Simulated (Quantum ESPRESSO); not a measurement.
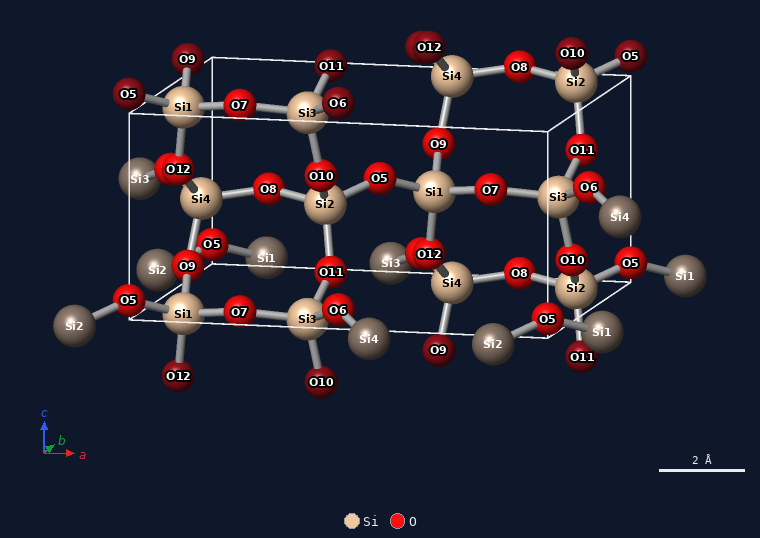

Fig. 1: The input geometry (ball-and-stick view of the cell 2 times as large as that of the calculation, set on its symmetry axes, seen slightly off an axis; neighbours outside the cell are drawn fainter; atoms are numbered from 1 in the order of the input).

**Single-point calculation, with input and output: SiO$_{2}$ (part 1 of 2)**

System: SiO$_{2}$ (Ima2, 12 atoms in the cell).
Method: Kohn-Sham DFT of a periodic cell, PBEsol, GBRV 1.5 PBEsol, no spin polarisation (Quantum ESPRESSO 7.5).

The structure derives from an entry of the Crystallography Open Database. The volume is scaled by 1.02.

## Input
```
&CONTROL
  calculation = 'scf'
  prefix = 'pwscf'
  outdir = './tmp'
  pseudo_dir = './pseudo'
  tprnfor = .true.
  tstress = .true.
  disk_io = 'nowf'
/
&SYSTEM
  ibrav = 0
  nat = 12
  ntyp = 2
  ecutwfc = 45
  ecutrho = 360
  nbnd = 43
  occupations = 'smearing'
  smearing = 'fd'
  degauss = 0.00367493
/
&ELECTRONS
  conv_thr = 2.4d-09
  electron_maxstep = 120
  mixing_beta = 0.5
/
ATOMIC_SPECIES
Si    28.0850 si_pbesol_v1.uspp.F.UPF
O     15.9990 o_pbesol_v1.2.uspp.F.UPF
CELL_PARAMETERS angstrom
  -5.1423321118    4.0053014302    2.4946627300
   5.1423321118   -4.0053014302    2.4946627300
   5.1423321118    4.0053014302   -2.4946627300
ATOMIC_POSITIONS crystal
Si     0.1434000000    0.8981700000    0.0415700000
Si     0.8566000000    0.1018300000    0.9584300000
Si     0.1434000000    0.6018300000    0.7452300000
Si     0.8566000000    0.3981700000    0.2547700000
O      0.9056900000    0.9056900000    0.0000000000
O      0.9056900000    0.4056900000    0.5000000000
O      0.0339000000    0.7084300000    0.8254700000
O      0.8829600000    0.2084300000    0.1745300000
O      0.1246400000    0.7359000000    0.2300800000
O      0.5058200000    0.8945600000    0.7699200000
O      0.1246400000    0.3945600000    0.8887400000
O      0.5058200000    0.2359000000    0.1112600000
K_POINTS automatic
5 5 5 0 0 0
```

Run as:
```bash
OMP_NUM_THREADS=1 mpirun -n 2 pw.x -nk 2 -in pw.in > pw.out
```

## The program's output
```
This program is part of the open-source Quantum ESPRESSO suite
     for quantum simulation of materials; please cite
         "P. Giannozzi et al., J. Phys.:Condens. Matter 21 395502 (2009);
         "P. Giannozzi et al., J. Phys.:Condens. Matter 29 465901 (2017);
         "P. Giannozzi et al., J. Chem. Phys. 152 154105 (2020);
          URL
     in publications or presentations arising from this work. More details at

     Message from routine setup:
     using ibrav=0 with symmetry is DISCOURAGED, use correct ibrav instead

     K-points division:     npool     =       2
     Subspace diagonalization in iterative solution of the eigenvalue problem:
     a serial algorithm will be used

     G-vector sticks info
     --------------------
     sticks:   dense  smooth     PW     G-vecs:    dense   smooth      PW
     Sum        3331    1665    483               160003    56521    8893

     Using Slab Decomposition

     bravais-lattice index     =            0
     lattice parameter (alat)  =      13.1888  a.u.
     unit-cell volume          =    1386.9594 (a.u.)^3
     number of atoms/cell      =           12
     number of atomic types    =            2
     number of electrons       =        64.00
     number of Kohn-Sham states=           43
     kinetic-energy cutoff     =      45.0000  Ry
     charge density cutoff     =     360.0000  Ry
     scf convergence threshold =      2.4E-09
     mixing beta               =       0.5000
     number of iterations used =            8  plain     mixing
     Exchange-correlation= SLA  PW   PSX  PSC
                           (   1   4  10   8   0   0   0)

     celldm(1)=  13.188794  celldm(2)=   0.000000  celldm(3)=   0.000000
     celldm(4)=   0.000000  celldm(5)=   0.000000  celldm(6)=   0.000000

     crystal axes: (cart. coord. in units of alat)
               a(1) = (  -0.736807   0.573890   0.357442 )
               a(2) = (   0.736807  -0.573890   0.357442 )
               a(3) = (   0.736807   0.573890  -0.357442 )

     reciprocal axes: (cart. coord. in units 2 pi/alat)
               b(1) = (  0.000000  0.871246  1.398828 )
               b(2) = (  0.678604  0.000000  1.398828 )
               b(3) = (  0.678604  0.871246  0.000000 )

     PseudoPot. # 1 for Si read from file:
     si_pbesol_v1.uspp.F.UPF
     Pseudo is Ultrasoft + core correction, Zval =  4.0
     Generated by new atomic code, or converted to UPF format
     Using radial grid of  899 points,  6 beta functions with:
                l(1) =   0
                l(2) =   0
                l(3) =   1
                l(4) =   1
                l(5) =   2
                l(6) =   2
     Q(r) pseudized with  8 coefficients,  rinner =    0.900   0.900   0.900
                                                       0.900   0.900

     PseudoPot. # 2 for O  read from file:
     o_pbesol_v1.2.uspp.F.UPF
     Pseudo is Ultrasoft + core correction, Zval =  6.0
     Generated by new atomic code, or converted to UPF format
     Using radial grid of  737 points,  5 beta functions with:
                l(1) =   0
                l(2) =   0
                l(3) =   1
                l(4) =   1
                l(5) =   2
     Q(r) pseudized with  8 coefficients,  rinner =    0.900   0.900   0.900
                                                       0.900   0.900

     atomic species   valence    mass     pseudopotential
     Si                4.00    28.08500     Si( 1.00)
     O                 6.00    15.99900     O ( 1.00)

      4 Sym. Ops. (no inversion) found ( 2 have fractional translation)

   Cartesian axes

     site n.     atom                  positions (alat units)
         1        Si     tau(   1) = (   0.5867491  -0.4092987   0.3574420  )
         2        Si     tau(   2) = (   0.1500582   0.9831891   0.0000000  )
         3        Si     tau(   3) = (   0.8868654   0.1645918   0.0000000  )
         4        Si     tau(   4) = (  -0.1500582   0.4092987   0.3574420  )
         5        O      tau(   5) = (  -0.0000000   0.0000000   0.6474633  )
         6        O      tau(   6) = (   0.0000000   0.5738904   0.2900213  )
         7        O      tau(   7) = (   1.1052109   0.0866230  -0.0297177  )
         8        O      tau(   8) = (  -0.3684036   0.4872674   0.3277243  )
         9        O      tau(   9) = (   0.6199054  -0.2187556   0.2253529  )
        10        O      tau(  10) = (   0.8537091   0.2187556   0.2253529  )
        11        O      tau(  11) = (   0.8537091   0.3551349  -0.1320891  )
        12        O      tau(  12) = (  -0.1169018   0.2187556   0.2253529  )

     number of k points=    27  Fermi-Dirac smearing, width (Ry)=  0.0037
                       cart. coord. in units 2pi/alat
        k(    1) = (   0.0000000   0.0000000   0.0000000), wk =   0.0160000
        k(    2) = (   0.1357207   0.1742493   0.0000000), wk =   0.0640000
        k(    3) = (   0.2714414   0.3484986   0.0000000), wk =   0.0640000
        k(    4) = (   0.1357207   0.0000000   0.2797656), wk =   0.0640000
        k(    5) = (   0.2714414   0.1742493   0.2797656), wk =   0.1280000
        k(    6) = (   0.4071621   0.3484986   0.2797656), wk =   0.1280000
        k(    7) = (  -0.1357207  -0.3484986   0.2797656), wk =   0.1280000
        k(    8) = (   0.0000000  -0.1742493   0.2797656), wk =   0.0640000
        k(    9) = (   0.2714414   0.0000000   0.5595313), wk =   0.0640000
        k(   10) = (   0.4071621   0.1742493   0.5595313), wk =   0.1280000
        k(   11) = (   0.5428828   0.3484986   0.5595313), wk =   0.1280000
        k(   12) = (   0.0000000  -0.3484986   0.5595313), wk =   0.0640000
        k(   13) = (   0.1357207  -0.1742493   0.5595313), wk =   0.1280000
        k(   14) = (   0.2714414   0.3484986   0.5595313), wk =   0.1280000
        k(   15) = (   0.0000000   0.0000000   0.5595313), wk =   0.0320000
        k(   16) = (   0.0000000  -0.1742493   0.8392969), wk =   0.0640000
        k(   17) = (   0.1357207   0.0000000   0.8392969), wk =   0.0640000
        k(   18) = (  -0.0000000   0.5227479  -0.2797656), wk =   0.0640000
        k(   19) = (  -0.5428828  -0.1742493  -0.2797656), wk =   0.1280000
        k(   20) = (  -0.4071621   0.0000000  -0.2797656), wk =   0.0640000
        k(   21) = (   0.0000000   0.3484986   0.0000000), wk =   0.0320000
        k(   22) = (   0.1357207   0.5227479   0.0000000), wk =   0.0640000
        k(   23) = (  -0.4071621  -0.1742493   0.0000000), wk =   0.0640000
        k(   24) = (  -0.2714414   0.0000000   0.0000000), wk =   0.0320000
        k(   25) = (   0.0000000   0.0000000   1.1190626), wk =   0.0320000
        k(   26) = (  -0.0000000   0.6969972   0.0000000), wk =   0.0320000
        k(   27) = (  -0.5428828   0.0000000   0.0000000), wk =   0.0320000

     Dense  grid:   160003 G-vectors     FFT dimensions: (  80,  80,  80)

     Smooth grid:    56521 G-vectors     FFT dimensions: (  60,  60,  60)

     Check: negative core charge=   -0.000001

     Initial potential from superposition of free atoms

     starting charge      63.9974, renormalised to      64.0000
     Starting wfcs are   48 randomized atomic wfcs

     Self-consistent Calculation

     iteration #  1     ecut=    45.00 Ry     beta= 0.50
     Davidson diagonalization with overlap
     ethr =  1.00E-02,  avg # of iterations =  3.6

     total energy              =    -296.49700388 Ry
     estimated scf accuracy    <       2.97875957 Ry

     iteration #  2     ecut=    45.00 Ry     beta= 0.50
     Davidson diagonalization with overlap
     ethr =  4.65E-03,  avg # of iterations =  2.7

     total energy              =    -297.35195716 Ry
     estimated scf accuracy    <       0.34558326 Ry

     iteration #  3     ecut=    45.00 Ry     beta= 0.50
     Davidson diagonalization with overlap
     ethr =  5.40E-04,  avg # of iterations =  5.3

     total energy              =    -297.38851363 Ry
     estimated scf accuracy    <       0.02573010 Ry

     iteration #  4     ecut=    45.00 Ry     beta= 0.50
     Davidson diagonalization with overlap
     ethr =  4.02E-05,  avg # of iterations =  7.7

     total energy              =    -297.39261534 Ry
     estimated scf accuracy    <       0.00923097 Ry

     iteration #  5     ecut=    45.00 Ry     beta= 0.50
     Davidson diagonalization with overlap
     ethr =  1.44E-05,  avg # of iterations =  2.4

     total energy              =    -297.39340728 Ry
     estimated scf accuracy    <       0.00064211 Ry

     iteration #  6     ecut=    45.00 Ry     beta= 0.50
     Davidson diagonalization with overlap
     ethr =  1.00E-06,  avg # of iterations =  6.0

     total energy              =    -297.39362846 Ry
     estimated scf accuracy    <       0.00001527 Ry

     iteration #  7     ecut=    45.00 Ry     beta= 0.50
     Davidson diagonalization with overlap
     ethr =  2.39E-08,  avg # of iterations =  3.5

     total energy              =    -297.39363745 Ry
     estimated scf accuracy    <       0.00000238 Ry

     iteration #  8     ecut=    45.00 Ry     beta= 0.50
     Davidson diagonalization with overlap
     ethr =  3.72E-09,  avg # of iterations =  2.0

     total energy              =    -297.39363795 Ry
     estimated scf accuracy    <       0.00000017 Ry

     iteration #  9     ecut=    45.00 Ry     beta= 0.50
     Davidson diagonalization with overlap
     ethr =  2.63E-10,  avg # of iterations =  3.6

     total energy              =    -297.39363800 Ry
     estimated scf accuracy    <       0.00000020 Ry

     iteration # 10     ecut=    45.00 Ry     beta= 0.50
     Davidson diagonalization with overlap
     ethr =  2.63E-10,  avg # of iterations =  1.9

     total energy              =    -297.39363800 Ry
     estimated scf accuracy    <       0.00000004 Ry

     iteration # 11     ecut=    45.00 Ry     beta= 0.50
     Davidson diagonalization with overlap
     ethr =  5.84E-11,  avg # of iterations =  2.0

     End of self-consistent calculation

          k = 0.0000 0.0000 0.0000 (  7031 PWs)   bands (ev):

   -19.4794 -18.5148 -18.0445 -17.9852 -17.4667 -17.3984 -17.3841 -17.3424
    -8.3859  -8.1620  -7.7089  -5.8144  -5.7507  -5.4621  -5.4521  -4.9387
    -3.7493  -3.0656  -2.7908  -2.5502  -2.2461  -2.1091  -2.0487  -1.8980
    -1.7469  -1.5554  -1.5194  -1.3214  -1.1223  -0.9637  -0.7141  -0.5441
     5.3691   8.7297   8.7826   8.9103   8.9428   9.2794   9.3158   9.4011
     9.6049  10.3517  10.5674

          k = 0.1357 0.1742 0.0000 (  7037 PWs)   bands (ev):

   -19.4362 -18.6383 -18.1141 -17.8393 -17.4504 -17.4065 -17.3765 -17.3448
    -8.6337  -8.1691  -7.3842  -5.8614  -5.7007  -5.4827  -5.4133  -5.0042
    -3.7241  -3.0857  -2.7824  -2.5481  -2.2860  -2.1802  -2.1037  -1.9100
    -1.7568  -1.5825  -1.5465  -1.2361  -1.1455  -0.9143  -0.6959  -0.5033
     5.6105   8.1687   8.7570   8.8679   8.9356   9.2026   9.3604   9.7396
     9.8991  10.0977  10.5071

          k = 0.2714 0.3485 0.0000 (  7054 PWs)   bands (ev):

   -19.3404 -18.8357 -18.1357 -17.7316 -17.4145 -17.4094 -17.3718 -17.3518
    -8.8840  -8.1630  -7.0013  -5.9622  -5.6094  -5.4924  -5.3272  -5.1648
    -3.6683  -3.1315  -2.7301  -2.5353  -2.5187  -2.2796  -2.0309  -1.9494
    -1.7753  -1.6511  -1.5540  -1.2232  -1.0485  -0.9296  -0.6108  -0.4562
     6.2031   7.3195   8.6478   8.8151   9.0152   9.3762   9.3843   9.7594
     9.9121  10.1802  10.5630

          k = 0.1357 0.0000 0.2798 (  7047 PWs)   bands (ev):

   -19.3743 -18.4512 -18.2800 -17.9512 -17.4568 -17.4125 -17.3875 -17.3538
    -8.4471  -7.8259  -7.7730  -5.8710  -5.6881  -5.4598  -5.3534  -4.9286
    -3.7131  -3.2151  -2.9618  -2.5547  -2.2418  -2.1505  -2.0728  -2.0034
    -1.7811  -1.5799  -1.5111  -1.3109  -1.1400  -0.9709  -0.7188  -0.4682
     5.8665   8.5101   8.7227   8.8258   8.9479   9.2407   9.2921   9.5543
     9.8546  10.4398  10.4808

          k = 0.2714 0.1742 0.2798 (  7070 PWs)   bands (ev):

   -19.2998 -18.6533 -18.3032 -17.8052 -17.4348 -17.4183 -17.3849 -17.3553
    -8.7385  -7.9186  -7.2706  -5.9599  -5.6595  -5.4505  -5.2754  -5.0392
    -3.6672  -3.3017  -2.8774  -2.5553  -2.3865  -2.3245  -2.0170  -1.9512
    -1.7998  -1.5860  -1.4875  -1.3034  -1.1778  -1.0121  -0.5759  -0.4404
     6.2414   7.9858   8.6606   8.8502   8.9756   9.1723   9.2967   9.5896
    10.0831  10.3463  10.4973

          k = 0.4072 0.3485 0.2798 (  7079 PWs)   bands (ev):

   -19.2209 -18.8167 -18.2703 -17.7574 -17.4298 -17.4040 -17.3911 -17.3568
    -8.8514  -7.9833  -6.9483  -6.0969  -5.6133  -5.4179  -5.2367  -5.1429
    -3.6430  -3.3376  -2.7705  -2.6560  -2.5238  -2.3682  -1.9774  -1.9269
    -1.7490  -1.6432  -1.4987  -1.2842  -1.1169  -1.0457  -0.5480  -0.4147
     6.7868   7.3232   8.5342   8.8300   8.8933   9.2269   9.3542   9.6782
    10.1803  10.3744  10.5700

          k =-0.1357-0.3485 0.2798 (  7071 PWs)   bands (ev):
```

Time and hardware: the PBEsol single point behind this (12 atoms in its input) took 2.7 min of wall time on 2 MPI ranks of Arm Neoverse V1. The host was shared with other jobs.
